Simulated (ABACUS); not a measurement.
# Os: 7 runs along one coordinate

System: Os (P6₃/mmc, 2 atoms in the cell).
Method: Kohn-Sham DFT of a periodic cell, LDA, GBRV ultrasoft 1.5 LDA, no spin polarisation (ABACUS 3.10.1).

The 7 runs differ only in the geometry, by an even scaling of the cell at fixed fractional positions. The structure derives from an entry of the Crystallography Open Database.

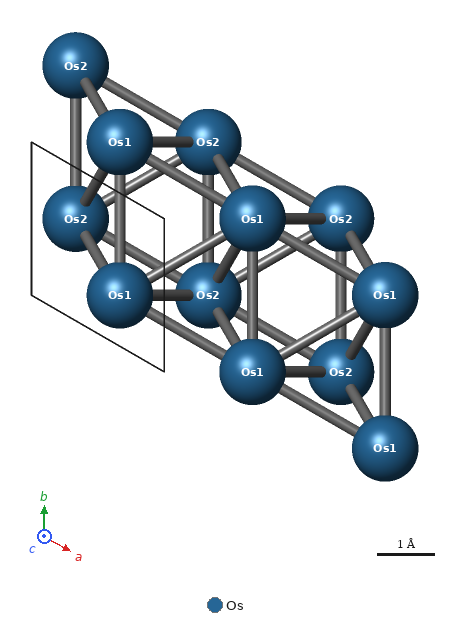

Figure 1. The structure of run 4 (ball-and-stick view of the cell of the calculation, repeated 3 × 2 × 1, along the c axis; atoms are numbered from 1 in the order of the input).

## Input of run 4
```python
"""ABACUS run from a structure file: ASE reads it, the script writes STRU, KPT and INPUT."""
import re
import subprocess
from ase.io import read
from ase.units import Bohr

atoms = read("POSCAR")
atoms = atoms[(-atoms.numbers).argsort(kind="stable")]  # ABACUS lists atoms element by element
pseudo = {'Os': 'os_lda_v1.2.uspp.F.UPF'}
orbital = {}
magmoms = None
kmesh = [9, 9, 5]
params = {
    'suffix': 'Os',
    'calculation': 'scf',
    'basis_type': 'pw',
    'pseudo_dir': './',
    'symmetry': 1,
    'dft_functional': 'pz',
    'ecutwfc': 40,
    'pseudo_rcut': 10,
    'nspin': 1,
    'nbands': 20,
    'ks_solver': 'dav',
    'smearing_method': 'fd',
    'smearing_sigma': 0.00367493,
    'scf_thr': 1e-08,
    'scf_nmax': 100,
    'mixing_type': 'broyden',
    'mixing_beta': 0.7,
    'cal_force': 1,
    'cal_stress': 1,
    'ecutrho': 320,
    'kpar': 4,
}

symbols = atoms.get_chemical_symbols()
elements = list(dict.fromkeys(symbols))
lines = ["ATOMIC_SPECIES"] + [f"{e} {atoms.get_masses()[symbols.index(e)]:.4f} {pseudo[e]}" for e in elements]
if orbital:
    lines += ["", "NUMERICAL_ORBITAL"] + [orbital[e] for e in elements]
lines += ["", "LATTICE_CONSTANT", f"{1 / Bohr:.10f}", "", "LATTICE_VECTORS"]
lines += [" ".join(f"{x:.10f}" for x in v) for v in atoms.cell]
lines += ["", "ATOMIC_POSITIONS", "Direct"]
for e in elements:
    lines += ["", e, "0.0", str(symbols.count(e))]
    for i, p in enumerate(atoms.get_scaled_positions(wrap=False)):
        if symbols[i] == e:
            mag = "" if magmoms is None else " mag " + " ".join(str(x) for x in (magmoms[i] if isinstance(magmoms[i], list) else [magmoms[i]]))
            lines.append(" ".join(f"{x:.10f}" for x in p) + " 1 1 1" + mag)
open("STRU", "w").write("\n".join(lines) + "\n")
open("KPT", "w").write("K_POINTS\n0\nGamma\n%d %d %d 0 0 0\n" % tuple(kmesh))
open("INPUT", "w").write("INPUT_PARAMETERS\n" + "".join(f"{k:<20s}{v}\n" for k, v in params.items()))

done = subprocess.run(['mpirun', '-np', '4', 'abacus'])
if done.returncode:
    raise SystemExit(done.returncode)
log = open("OUT.Os/running_scf.log").read()
print("final energy (eV):", re.findall(r"FINAL_ETOT_IS (\S+)", log))
```

## File POSCAR of run 4
```
Os
1.0
    2.7341000000      0.0000000000      0.0000000000
   -1.3670500000      2.3678000565      0.0000000000
    0.0000000000      0.0000000000      4.3197000000
Os
2
Direct
    0.6666666667      0.3333333333      0.7500000000
    0.3333333333      0.6666666667      0.2500000000
```

## File INPUT of run 4
```
INPUT_PARAMETERS
suffix              Os
calculation         scf
basis_type          pw
pseudo_dir          ./
symmetry            1
dft_functional      pz
ecutwfc             40
pseudo_rcut         10
nspin               1
nbands              20
ks_solver           dav
smearing_method     fd
smearing_sigma      0.00367493
scf_thr             1e-08
scf_nmax            100
mixing_type         broyden
mixing_beta         0.7
cal_force           1
cal_stress          1
ecutrho             320
kpar                4
```

## File STRU of run 4
```
ATOMIC_SPECIES
Os 190.2300 os_lda_v1.2.uspp.F.UPF

LATTICE_CONSTANT
1.8897261258

LATTICE_VECTORS
2.7341000000 0.0000000000 0.0000000000
-1.3670500000 2.3678000565 0.0000000000
0.0000000000 0.0000000000 4.3197000000

ATOMIC_POSITIONS
Direct

Os
0.0
2
0.6666666667 0.3333333333 0.7500000000 1 1 1
0.3333333333 0.6666666667 0.2500000000 1 1 1
```

## File KPT of run 4
```
K_POINTS
0
Gamma
9 9 5 0 0 0
```

Command:
```bash
OMP_NUM_THREADS=1 python run_abacus.py > log
```

Lattice vectors (Å) and fractional positions of run 4:
```
   2.734100    0.000000    0.000000
  -1.367050    2.367800    0.000000
   0.000000    0.000000    4.319700
Os  0.666667  0.333333  0.750000
Os  0.333333  0.666667  0.250000
```

Run 5 differs from it as follows:
```diff
-    2.7341000000      0.0000000000      0.0000000000
-   -1.3670500000      2.3678000565      0.0000000000
-    0.0000000000      0.0000000000      4.3197000000
+    2.7522071502      0.0000000000      0.0000000000
+   -1.3761035751      2.3834813086      0.0000000000
+    0.0000000000      0.0000000000      4.3483081185
-2.7341000000 0.0000000000 0.0000000000
--1.3670500000 2.3678000565 0.0000000000
-0.0000000000 0.0000000000 4.3197000000
+2.7522071502 0.0000000000 0.0000000000
+-1.3761035751 2.3834813086 0.0000000000
+0.0000000000 0.0000000000 4.3483081185
```

## Results, with one run withheld

| run | volume per atom (Å³) | free energy per atom, from the lowest run given (meV) | pressure (GPa) |
| --- | --- | --- | --- |
| 1 | 13.143 | 33.64 | 20.12 |
| 2 | 13.423 | 7.82 | 9.23 |
| 3 | 13.703 | 0.00 | −0.47 |
| 4 | 13.982 | 8.12 | −9.10 |
| 5 | 14.262 | ? | ? |
| 6 | 14.542 | 65.40 | −23.58 |
| 7 | 14.821 | 111.54 | −29.62 |

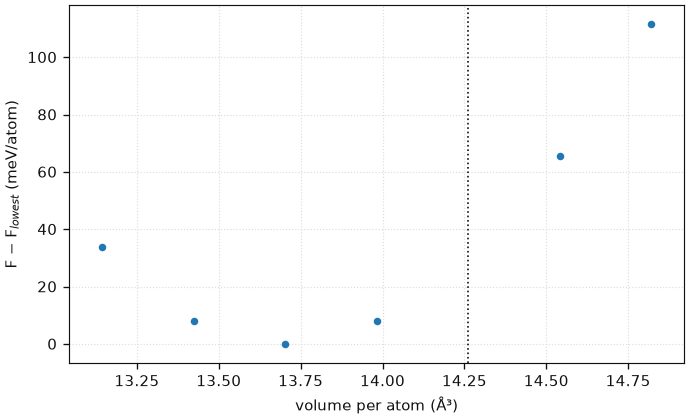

Figure 2. Free energy per atom of the runs given; the dotted line marks run 5.

Estimate the energy of run 5 from the others.

A cubic polynomial in V^(−2/3) (the Birch–Murnaghan form), fitted to the 6 runs given, misses them by at most 0.03 meV per atom. With x = V^(−2/3) − 0.17285 Å⁻², it reads F = 4.8166 − 5200 x + 1.397e+06 x² + 2.7814e+06 x³ (meV per atom). At run 5 it gives 30.42 meV per atom, and the run itself gives 30.43. The slope of the fit gives a pressure −dF/dV of −16.54 GPa there, and the run prints −16.77 GPa. The two needn't agree exactly: the fit is approximate, and the printed stress carries an error of its own. The fit has its minimum at 13.695 Å³ per atom, where V d²F/dV² gives 448 GPa. Cell shape and fractional positions are held, so this is the stiffness under even scaling; the relaxed bulk modulus wasn't computed.

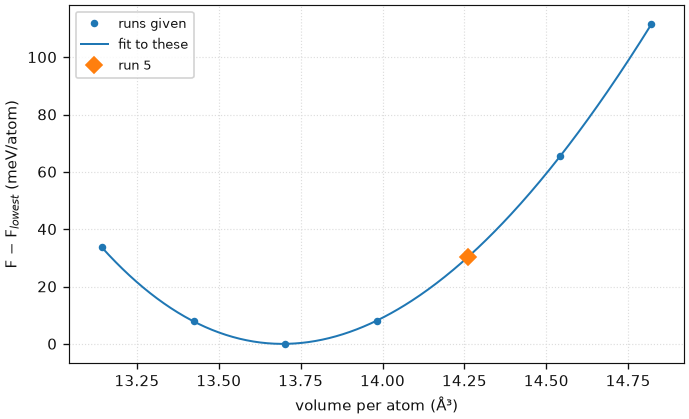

Figure 3. The fit and the withheld run.

## Some lines of the output (run 5)
```
[...]
                          Volume (Bohr^3) = 192.491
                             Volume (A^3) = 28.5241
 E_Fermi        1.9834348083         26.9860150042
 E_Fermi        1.8615680083         25.3279321276
 E_Fermi        1.8852075958         25.6495652159
 E_Fermi        1.8844575158         25.6393598543
 E_Fermi        1.8845457008         25.6405596726
 E_KS(sigma->0) -397.5628302445      -5409.1198043313
 E_Fermi        1.8845605729         25.6407620180
 final etot is -5409.1247921 eV
 EFERMI = 25.640762018 eV
 TOTAL-PRESSURE: -167.666240 KBAR
 !FINAL_ETOT_IS -5409.1247921358180974 eV
```

Notes: Spin–orbit coupling is left out, which matters for Os.

Time and hardware: 7 timed runs behind this (LDA equation of state; inputs of 2 atoms) took 15 to 17 s of wall time each (median 16 s), on 4 MPI ranks of Intel Xeon Platinum 8488C (Sapphire Rapids). The hosts were shared, so the times are rough.
